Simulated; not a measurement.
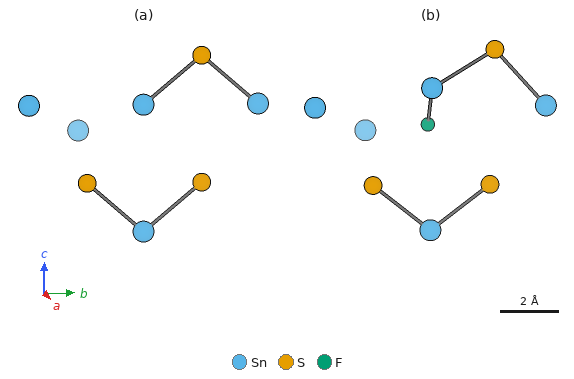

Left: perfect SnS. Right: the same region with one point defect, after relaxing the atoms in a supercell of 32 sites. A ball-and-stick model of the atoms within 4.6 Å of one point, in a slice 3.4 Å thick across the line of sight, seen from a free direction.

These are results of DFT PBE, scalar-relativistic, plane waves, PAW, not measurements. Settings: plane-wave cutoff 420 eV; k-point mesh 2 × 2 × 2; occupations gaussian; smearing width 0.01 eV; collinear spin. The cell is small and the k-mesh coarse, so the numbers are rough. The axes drawn are those of the host's conventional cell.

Question: Which defect is it?

Answer: An extra fluorine atom is put between the host's atoms (an interstitial).

The charge state of the cell is 0.

Question: What does the relaxation do around it?

Answer: The F atom starts with 3 S at 2.33 to 2.43 Å, 2 Sn at 2.33 to 2.49 Å around its place and ends with 1 Sn at 2.03 Å. Of the host's atoms, a tin atom moves furthest from its site, by 0.84 Å. The F atom itself moves about 1.41 Å from where it was put, the exact value depending on how a shift of the host is counted. The cell's net moment is 1.00 μB.

Limits of the set-up: without a dispersion correction the spacing of layers or molecules that only dispersion holds together is unreliable.

Wall times, where recorded: PBE single point (32 atoms), 17 s on 4 threads of Arm Neoverse V1; PBE relaxation (33 atoms), 13 min on 4 threads of Intel Xeon 6975P-C (Granite Rapids). Launch command: `dft run input.yaml --threads 4 --pin off --max-ram 10240MiB --backend cpu --events-out ev --progress --plain --runs-dir out`. This isn't a like-for-like benchmark. The machines were shared with other jobs. The program was a development build.
